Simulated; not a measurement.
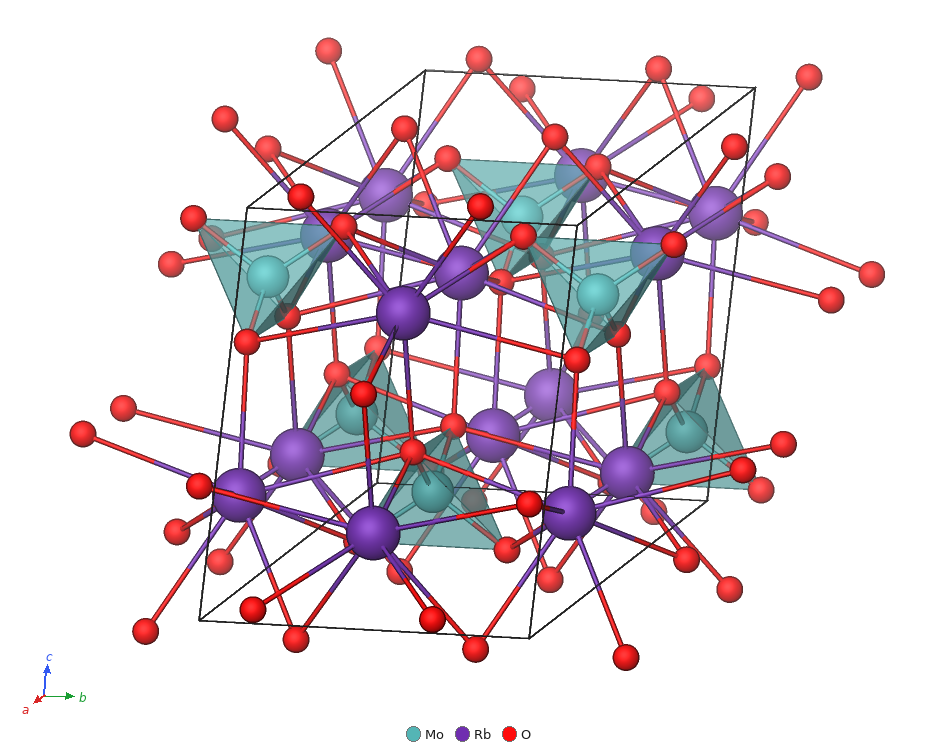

The image is a polyhedral drawing of a crystal, viewed slightly off an axis. The lines enclose the conventional unit cell; boundary atoms appear with their images. Some neighbours outside the box are added.

Rb₂MoO₄, space group C2/m (No. 12), a = 13.01 Å, b = 6.40 Å, c = 8.00 Å, α = 90.00°, β = 115.94°, γ = 90.00°.

Calculation details: DFT, PAW plane waves, PBE; plane-wave cutoff 420 eV, k-points about 0.28 Å⁻¹ apart, Fermi-Dirac smearing of 0.1 eV, no spin polarisation.

### What does the calculation say: metal or gapped?

An insulator at this level, with a gap of 4.35 eV on the k-mesh (the true edges may lie between mesh points, so the gap can be somewhat smaller).

Its origin is a structure as deposited in the Crystallography Open Database, scaled to 100.8 % of the listed volume. A relaxation with DFT, PAW plane waves, PBE gave the geometry drawn.

The run behind this (14 atoms in its input) took 3.4 min of wall time on 2 threads of Arm Neoverse V1, with a peak memory of 0.83 GiB. The host was shared, and the program was a development build.
